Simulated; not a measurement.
Consider NaCoF₃.

```
Na Co F
1.0
     3.07048    0.00000    0.00000
     0.00000   10.18203    0.00000
     0.00000    0.00000    7.43990
Na Co F
4 4 12
Cartesian
  0.0000 2.5634 1.8600
  1.5352 7.6544 1.8600
  0.0000 7.6186 5.5799
  1.5352 2.5276 5.5799
  0.0000 0.0000 3.7199
  1.5352 5.0910 3.7199
  0.0000 0.0000 0.0000
  1.5352 5.0910 0.0000
  0.0000 9.3832 1.8600
  1.5352 4.2922 1.8600
  0.0000 0.7988 5.5799
  1.5352 5.8898 5.5799
  0.0000 6.4195 3.2787
  1.5352 1.3284 3.2787
  0.0000 3.7626 4.1612
  1.5352 8.8536 4.1612
  0.0000 6.4195 0.4413
  1.5352 1.3284 0.4413
  0.0000 3.7626 6.9986
  1.5352 8.8536 6.9986
```

Space group Cmcm; a cell that goes back to a database of computed crystals (as listed there, or changed since), not necessarily the ambient phase; the SCF solution may not be the lowest one; the program warned that another magnetic order may lie lower; spin-polarised.

All numbers below come from DFT PBE+D3(BJ), scalar-relativistic, plane waves, PAW.

> What will maps of the valence pseudo-density, electron localisation function and spin density show?

Co–F (2.02 Å): the density is about 0.47 e/Å³ at the midpoint; the ELF peaks at about 0.80 in the valence shell of F, 0.6 Å from its nucleus, and is about 0.10 at the midpoint (no localised pair shows between them).
Na–F (2.59 Å): ρ at the midpoint is about 0.07 e/Å³, with its minimum of 0.06 e/Å³ about 1.2 Å from Na; the ELF is about 0.05 at the midpoint: a largely ionic contact.
The largest spin moments sit on Co: +2.5 μB (×4) in one cell of 20 atoms, with smaller moments on other sites: F (up to +0.09 μB): parallel moments (a ferromagnetic arrangement) in this solution. The cell of the calculation (10 atoms) carries 6.0 μB of net spin moment.

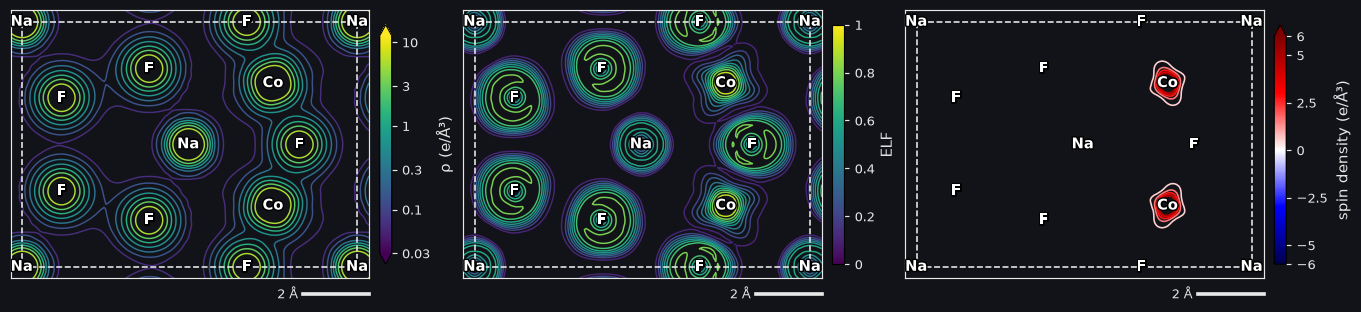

Computed valence pseudo-density, electron localisation function and spin density on the (100) plane of the conventional cell, in this order. 

The PBE+D3(BJ) cell relaxation behind this (10 atoms in its input) took 66 s of wall time on 2 threads of Intel Xeon 6975P-C (Granite Rapids), with a peak memory of 1.1 GiB. Launch command: `dft run input.yaml --threads 2 --pin off --max-ram 5120MiB --backend cpu --events-out ev --progress --plain --runs-dir out`. The host was shared with other jobs. The program was a development build.
